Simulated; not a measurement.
# MnRh (Pm-3m): convergence with smearing width

Aim: find how far smearing width must go before the results for MnRh settle, at PBE. This setting moves, with any that are tied to it; all else stays.

Everything below comes from runs of the program. Logs are shortened: lines on timing, memory, paths and dates and some standing lists are left out, and cuts for length are marked.

## 1. The structure

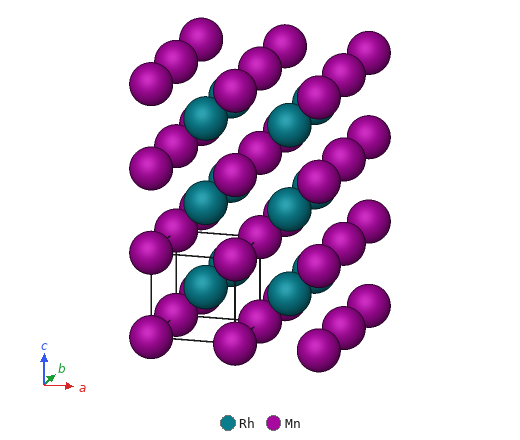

The structure, seen slightly off an axis (rhodium blue, manganese purple).

## 2. With smearing width 0.3 eV

input.yaml reads:

```yaml
crystal:
  lattice:
    - [3.044, 0.0, 0.0]
    - [0.0, 3.044, 0.0]
    - [0.0, 0.0, 3.044]
  atoms:
    - { symbol: Rh, position: [0.5, 0.5, 0.5], spin: 0.6 }
    - { symbol: Mn, position: [0.0, 0.0, 0.0], spin: 4.0 }
hamiltonian:
  xc: pbe
  pseudopotentials: { kind: paw }
magnetization:
  spin_polarized: true
kpoints:
  mp_grid: { grid: [7, 7, 7] }
scf:
  occupations: { method: gaussian, width: 0.3 }
output:
  forces: true
  stress: true
  eigenvalues: true
```

Potentials or basis: built-in PAW.

The run is started by

```
$ dft run input.yaml --threads 2 --pin off --max-ram 5632MiB --backend cpu --events-out ev --progress --plain --runs-dir out
```

Wall time 1.3 s (2 threads of Arm Neoverse V2, shared host); peak memory 0.3 GiB.

What came out:

| Quantity | Value |
| --- | --- |
| Free energy | -10302.0765 eV |
| Pressure | -1.8 GPa |
| Band gap on the k mesh | none (metal or under the smearing width) |
| Net moment | 4.06 μB per cell |
| Absolute moment | 4.13 μB per cell |
| Site moments | Rh +0.48; Mn +3.48 μB |

## 3. With smearing width 0.2 eV

input.yaml: that of step 2 with these lines changed.

```diff
@@ -16,3 +16,3 @@
 scf:
-  occupations: { method: gaussian, width: 0.3 }
+  occupations: { method: gaussian, width: 0.2 }
 output:
```

Potentials or basis: built-in PAW.

The run is started by

```
$ dft run input.yaml --threads 2 --pin off --max-ram 5632MiB --backend cpu --events-out ev --progress --plain --runs-dir out
```

Wall time 1.3 s (2 threads of Arm Neoverse V2, shared host); peak memory 0.3 GiB.

What came out:

```
Free energy            : -10302.0524 eV
Pressure               : -1.9 GPa
Band gap on the k mesh : none (metal or under the smearing width)
Net moment             : 4.07 μB per cell
Absolute moment        : 4.13 μB per cell
Site moments           : Rh +0.49; Mn +3.48 μB
```

## 4. With smearing width 0.15 eV

input.yaml: that of step 3 with these lines changed.

```diff
@@ -16,3 +16,3 @@
 scf:
-  occupations: { method: gaussian, width: 0.2 }
+  occupations: { method: gaussian, width: 0.15 }
 output:
```

The run is started by

```
$ dft run input.yaml --threads 2 --pin off --max-ram 5632MiB --backend cpu --events-out ev --progress --plain --runs-dir out
```

Run time: 1.3 s. Hardware: 2 threads of Arm Neoverse V2, shared host; peak memory 0.3 GiB.

Results:

```yaml
Free_energy: -10302.0433 eV
Pressure: -2.0 GPa
Band_gap_on_the_k_mesh: none (metal or under the smearing width)
Net_moment: 4.07 μB per cell
Absolute_moment: 4.13 μB per cell
Site_moments: Rh +0.49; Mn +3.48 μB
```

## 5. With smearing width 0.1 eV

input.yaml: that of step 4 with these lines changed.

```diff
@@ -16,3 +16,3 @@
 scf:
-  occupations: { method: gaussian, width: 0.15 }
+  occupations: { method: gaussian, width: 0.1 }
 output:
```

The run is started by

```
$ dft run input.yaml --threads 2 --pin off --max-ram 5632MiB --backend cpu --events-out ev --progress --plain --runs-dir out
```

It took 1.3 s on 2 threads of Arm Neoverse V2, shared host; peak memory 0.31 GiB.

Results:

| Quantity | Value |
| --- | --- |
| Free energy | -10302.0365 eV |
| Pressure | -2.1 GPa |
| Band gap on the k mesh | none (metal or under the smearing width) |
| Net moment | 4.07 μB per cell |
| Absolute moment | 4.13 μB per cell |
| Site moments | Rh +0.50; Mn +3.47 μB |

## 6. With smearing width 0.05 eV

input.yaml: that of step 5 with these lines changed.

```diff
@@ -16,3 +16,3 @@
 scf:
-  occupations: { method: gaussian, width: 0.1 }
+  occupations: { method: gaussian, width: 0.05 }
 output:
```

Potentials or basis: built-in PAW.

The run is started by

```
$ dft run input.yaml --threads 2 --pin off --max-ram 5632MiB --backend cpu --events-out ev --progress --plain --runs-dir out
```

Wall time 1.3 s (2 threads of Arm Neoverse V2, shared host); peak memory 0.3 GiB.

The run converged. Its results:

| Item | Value |
| --- | --- |
| Free energy | -10302.0319 eV |
| Pressure | -2.2 GPa |
| Band gap on the k mesh | none (metal or under the smearing width) |
| Net moment | 4.07 μB per cell |
| Absolute moment | 4.13 μB per cell |
| Site moments | Rh +0.50; Mn +3.47 μB |

## 7. With smearing width 0.025 eV

input.yaml: that of step 6 with these lines changed.

```diff
@@ -16,3 +16,3 @@
 scf:
-  occupations: { method: gaussian, width: 0.05 }
+  occupations: { method: gaussian, width: 0.025 }
 output:
```

The run is started by

```
$ dft run input.yaml --threads 2 --pin off --max-ram 5632MiB --backend cpu --events-out ev --progress --plain --runs-dir out
```

It took 1.4 s on 2 threads of Arm Neoverse V2, shared host; peak memory 0.3 GiB.

The run converged. Its results:

```
Free energy            : -10302.0306 eV
Pressure               : -2.2 GPa
Band gap on the k mesh : none (metal or under the smearing width)
Net moment             : 4.07 μB per cell
Absolute moment        : 4.13 μB per cell
Site moments           : Rh +0.50; Mn +3.47 μB
```

## 8. With smearing width 0.01 eV

input.yaml: that of step 7 with these lines changed.

```diff
@@ -16,3 +16,3 @@
 scf:
-  occupations: { method: gaussian, width: 0.025 }
+  occupations: { method: gaussian, width: 0.01 }
 output:
```

The run is started by

```
$ dft run input.yaml --threads 2 --pin off --max-ram 5632MiB --backend cpu --events-out ev --progress --plain --runs-dir out
```

It took 1.4 s on 2 threads of Arm Neoverse V2, shared host; peak memory 0.31 GiB.

Results (log left out):

```yaml
Free_energy: -10302.0300 eV
Pressure: -2.3 GPa
Band_gap_on_the_k_mesh: none (metal or under the smearing width)
Net_moment: 4.07 μB per cell
Absolute_moment: 4.13 μB per cell
Site_moments: Rh +0.50; Mn +3.46 μB
```

## 9. With smearing width 0.005 eV

input.yaml: that of step 8 with these lines changed.

```diff
@@ -16,3 +16,3 @@
 scf:
-  occupations: { method: gaussian, width: 0.01 }
+  occupations: { method: gaussian, width: 0.005 }
 output:
```

Potentials or basis: built-in PAW.

The run is started by

```
$ dft run input.yaml --threads 2 --pin off --max-ram 5632MiB --backend cpu --events-out ev --progress --plain --runs-dir out
```

The log of the run:

```text
Warning: RAYON_NUM_THREADS=2 ignored (pool sized by the plan → 2); use --threads N
Engine: dft, aarch64-unknown-linux-gnu
Pseudopotentials: kind: paw
Pseudopotential: Rh, paw, valence charge 17, recommended cutoff 420 eV (normal), Rh.paw
Pseudopotential: Mn, paw, valence charge 15, recommended cutoff 420 eV (normal), Mn.paw
Functional definition: PBE
  parameter kappa = 0.804
  parameter beta = 0.06672455060314922
  exchange = pbe_x(kappa = kappa, mu = beta*pi^2/3)
  correlation = pbe_c(beta = beta)
Crystal: 2 atoms, lattice volume = 28.206 Å³
Basis set: ecut = 420 eV, 515 PW (Γ), exchange–correlation on 48×48×48 points (8 copies of the dense FFT grid, shifted against one another)
Bands: 23, of which v1, the nominal top of the filled ones, is band 16 counted from 1 (15 counted from 0)
Symmetry: 48 space group operations
Space group: Pm-3m (ITA 221), of the structure as read, at distance tolerance 3.0e-5 Å
Magnetic group: BNS 221.92 (UNI 1594), of the structure as read, at distance tolerance 3.0e-5 Å
k-points: 20 of 343
Non-local potential: Rh, projectors of the file, l = 0: 3, l = 1: 2, l = 2: 2, l = 3: 1
Non-local potential: Mn, projectors of the file, l = 0: 3, l = 1: 2, l = 2: 3, l = 3: 1
PAW form: soft (Blöchl's): semilocal exchange-correlation on the pseudo side does not see the compensation charge
PAW one-centre angular grid: Rh, 590 points (default); XC on 64 Gauss nodes
PAW one-centre angular grid: Mn, 590 points (default); XC on 64 Gauss nodes
Initial density: superposition of atomic densities (chi_scale 0.1, normalization cell)
Starting moments: Σ|m| = 4.6 μB on 2 of 2 sites
Initial wavefunctions: pseudopotential atomic-orbital guess
Functional: x = pbe(κ = 0.804, μ = 0.2195149727645171), c = pbe(β = 0.06672455060314922)
SCF iter   1: F=—  HF=-10302.676560 eV  |F-HF|=—  |Δ(HF+E_count)|=         —  Δρ=5.38e-2 (↑5.38e-2 ↓5.18e-2)  dr2=2.55e0  dr2_m=1.84e-1  M=3.965 μB ∫|m|=3.987 μB  β_m=0.30  ethr=3.10e-3  ⟨swp⟩=4.8  Hψ=3596  notcnv=0
Mixer restart at iter 1: flushing history
preconditioner: auto → none  [metal: Δε(μ)=0.003 eV  Ē_g=8.807 eV  σ=0.005 eV  W_gap=0.33  n_scr=6 (ndim 8)  ℏωp=28.0 eV  f_vac=0.000  D(μ)=18.58/eV (n_scr^D=618)  sad-step TF]
SCF iter   2: F=—  HF=-10302.051851 eV  |F-HF|=—  |Δ(HF+E_count)|=   6.25e-1  Δρ=3.35e-2 (↑2.93e-2 ↓3.35e-2)  dr2=9.71e-1  dr2_m=6.52e-2  M=4.000 μB ∫|m|=4.035 μB  β_m=0.49  ethr=3.10e-3  ⟨swp⟩=2.0  Hψ=1451  notcnv=0  defer=68
SCF iter   3: F=—  HF=-10302.030384 eV  |F-HF|=—  |Δ(HF+E_count)|=   2.15e-2  Δρ=1.97e-2 (↑1.97e-2 ↓1.15e-2)  dr2=2.45e-1  dr2_m=1.18e-2  M=4.070 μB ∫|m|=4.114 μB  β_m=0.41  ethr=3.04e-3  ⟨swp⟩=2.2  Hψ=1464  notcnv=0  defer=68
SCF iter   4: F=—  HF=-10301.983417 eV  |F-HF|=—  |Δ(HF+E_count)|=   4.70e-2  Δρ=8.02e-3 (↑8.02e-3 ↓5.98e-3)  dr2=1.44e-2  dr2_m=6.11e-3  M=4.070 μB ∫|m|=4.120 μB  β_m=0.51  ethr=7.66e-4  ⟨swp⟩=2.3  Hψ=1544  notcnv=0  defer=67
SCF iter   5: F=—  HF=-10302.023264 eV  |F-HF|=—  |Δ(HF+E_count)|=   3.98e-2  Δρ=2.42e-3 (↑2.42e-3 ↓2.40e-3)  dr2=1.37e-3  dr2_m=1.09e-3  M=4.070 μB ∫|m|=4.126 μB  β_m=0.73  ethr=4.49e-5  ⟨swp⟩=2.4  Hψ=1654  notcnv=0  defer=67
SCF iter   6: F=—  HF=-10302.029785 eV  |F-HF|=—  |Δ(HF+E_count)|=   6.52e-3  Δρ=7.11e-4 (↑7.11e-4 ↓6.81e-4)  dr2=2.31e-4  dr2_m=6.27e-5  M=4.070 μB ∫|m|=4.131 μB  β_m=0.74  ethr=4.30e-6  ⟨swp⟩=3.0  Hψ=1696  notcnv=0  defer=67
SCF iter   7: F=—  HF=-10302.029944 eV  |F-HF|=—  |Δ(HF+E_count)|=   1.59e-4  Δρ=2.98e-4 (↑2.98e-4 ↓2.07e-4)  dr2=4.75e-6  dr2_m=1.44e-5  M=4.070 μB ∫|m|=4.132 μB  β_m=0.87  ethr=7.21e-7  ⟨swp⟩=2.4  Hψ=1660  notcnv=0  defer=67
SCF iter   8: F=—  HF=-10302.029944 eV  |F-HF|=—  |Δ(HF+E_count)|=   9.01e-7  Δρ=8.41e-5 (↑7.16e-5 ↓8.41e-5)  dr2=7.84e-6  dr2_m=1.07e-7  M=4.070 μB ∫|m|=4.132 μB  β_m=0.75  ethr=1.48e-8  ⟨swp⟩=2.2  Hψ=1582  notcnv=0  defer=67
SCF iter   9: F=—  HF=-10302.029943 eV  |F-HF|=—  |Δ(HF+E_count)|=   1.06e-6  Δρ=2.24e-5 (↑2.24e-5 ↓1.83e-5)  dr2=4.49e-7  dr2_m=2.13e-8  M=4.070 μB ∫|m|=4.132 μB  β_m=0.87  ethr=1.48e-8  ⟨swp⟩=2.0  Hψ=1209  notcnv=0  defer=67
SCF iter  10: F=—  HF=-10302.029943 eV  |F-HF|=—  |Δ(HF+E_count)|=   1.55e-8  Δρ=4.63e-6 (↑1.95e-6 ↓4.63e-6)  dr2=1.66e-8  dr2_m=6.45e-10  M=4.070 μB ∫|m|=4.132 μB  β_m=0.84  ethr=1.40e-9  ⟨swp⟩=2.3  Hψ=1196  notcnv=0  defer=67
SCF iter  11: F=-10302.029943 eV  HF=-10302.029943 eV  |F-HF|=5.71e-9  |Δ(HF+E_count)|=   3.06e-9  Δρ=2.43e-6 (↑1.47e-6 ↓2.43e-6)  dr2=6.31e-9  dr2_m=6.30e-11  M=4.070 μB ∫|m|=4.132 μB  ethr=5.19e-11  ⟨swp⟩=6.9  Hψ=3417  notcnv=0
SCF 1 converged in 11 iterations: F = -10302.029943 eV  dr2 = 6.31e-9
SCF converged after 11 iterations
Magnetization: 4.0700 μB (18.0350 up, 13.9650 down)
Absolute magnetization: 4.1284 μB (∫|ρ↑−ρ↓|, with the PAW one-centre terms)
Spin contamination: 0.1257 ħ² per cell (⟨S²⟩ above its minimum at these occupations)
Per-site moments (μB) at R_I (Å): [(0.503036312358542, 1.0874247982619303), (3.4629660192971943, 1.0874247982619303)]
Free energy (F): -10302.029943 eV
Harris-Foulkes:  -10302.029943 eV  (|F-HF|=5.71e-9)
Internal energy: -10302.029889 eV  (E = F + TS)
E sigma→0 (E₀):  -10302.029916 eV
Entropy (-TS):   -0.000054 eV (-0.027 meV/atom)
Fermi energy:    18.206933 eV
--- Per-component energies (eV) ---
  E_band       = -333.800030
  E_kinetic    = 873.904363
  E_local      = -3459.189860  (includes V_loc(G=0)·N_el)
  E_nonlocal   = 600.634708
  E_hartree    = 1322.885597
  E_xc         = -334.469755
  E_vxc        = -422.539067  (∫ρ·V_xc dr)
  E_paw        = -4889.025636  (= ΣΔE_a)
  E_vpaw       = -572.381118  (= ΣTr[D̂ρ^β])
  E_aug_tail   = 0.000860  (compensation charges beyond the density's cutoff)
  E_ewald      = -4416.770166
  E_smearing   = -0.000054  (= −TS)
  E_closure    = 0.000000  (closes the sum)
  Σ components = -10302.029943   (vs F -10302.029943, Δ=0.00e0)
--- Forces (eV/Å), atoms counted from 1 ---
  atom   1  Rh     0.00000000     0.00000000    -0.00000000
  atom   2  Mn    -0.00000000     0.00000000    -0.00000000
  max |Σ_I F_I| component: 3.09e-29 eV/Å
--- Stress (GPa, compression-positive) ---
       -2.276090      -0.000000       0.000000
       -0.000000      -2.276090       0.000000
        0.000000       0.000000      -2.276090
  P = ⅓ Tr σ = -2.2761 GPa (-22.761 kbar)
--- Band table (eV; the first three rows and the last of 40) ---
  k-point 0 ↑: bands = ["-62.6115", "-60.1420", "-31.3255", "-31.3255", "-31.3255", "-27.9855", "-27.9855", "-27.9855", "10.4980", "13.0908", "13.0908", "15.6948", "15.6948", "15.6948", "17.1932", "17.1932", "18.5976", "18.5976", "18.5976", "26.8861", "26.8861", "26.8861", "34.0003"]
  k-point 1 ↑: bands = ["-62.6106", "-60.1411", "-31.3327", "-31.3235", "-31.3235", "-28.0077", "-27.9856", "-27.9856", "10.8876", "13.2698", "13.3156", "15.6959", "15.6959", "15.8197", "16.9713", "17.2804", "18.1636", "18.1636", "18.4450", "25.1181", "27.7510", "27.7510", "33.6533"]
  k-point 2 ↑: bands = ["-62.6085", "-60.1389", "-31.3488", "-31.3192", "-31.3192", "-28.0573", "-27.9859", "-27.9859", "11.9471", "13.7814", "13.8249", "15.7533", "15.7533", "16.1714", "16.3604", "17.2879", "17.2879", "17.5195", "18.0314", "22.1569", "29.8829", "29.8829", "32.9663"]
  k-point 19 ↓: bands = ["-59.6951", "-58.7769", "-27.7287", "-27.6822", "-27.6822", "-27.5709", "-27.5709", "-27.5238", "14.5691", "14.7364", "14.7364", "17.2752", "17.2752", "17.3303", "18.9575", "18.9575", "20.8984", "20.8984", "25.1209", "26.8015", "26.8015", "27.5644", "29.0042"]
```

It took 1.4 s on 2 threads of Arm Neoverse V2, shared host; peak memory 0.31 GiB.

Results:

```yaml
Free_energy: -10302.0299 eV
Pressure: -2.3 GPa
Band_gap_on_the_k_mesh: none (metal or under the smearing width)
Net_moment: 4.07 μB per cell
Absolute_moment: 4.13 μB per cell
Site_moments: Rh +0.50; Mn +3.46 μB
```

## 10. Result

```csv
smearing width,"energy less the tightest run, at zero smearing (meV/atom)",pressure (GPa),SCF cycles,CPU time (s),peak memory (GiB)
0.3 eV,-2.52,-1.76,11,2.4,0.3
0.2 eV,-1.09,-1.92,11,2.4,0.3
0.15 eV,-0.76,-2.00,11,2.4,0.3
0.1 eV,-0.41,-2.09,11,2.4,0.31
0.05 eV,-0.21,-2.19,11,2.4,0.3
0.025 eV,-0.09,-2.23,11,2.5,0.3
0.01 eV,0.01,-2.26,11,2.5,0.31
0.005 eV,0.00,-2.28,11,2.5,0.31
```

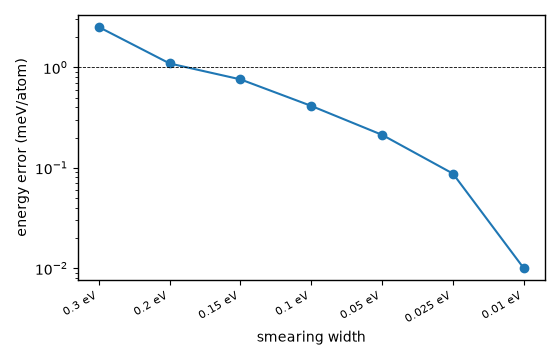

Size of the energy error against the tightest run, which is left out; errors under 0.01 meV/atom are drawn at 0.01, and the dashed line marks 1 meV/atom.

Against the tightest run, the energy stays within 1 meV/atom from 0.15 eV on; the pressure stays within 0.1 GPa from 0.05 eV on. Narrower smearing needs a denser k mesh, so at a fixed mesh the narrowest width isn't the most accurate. The tightest run that finished is the yardstick and may itself not be fully converged.
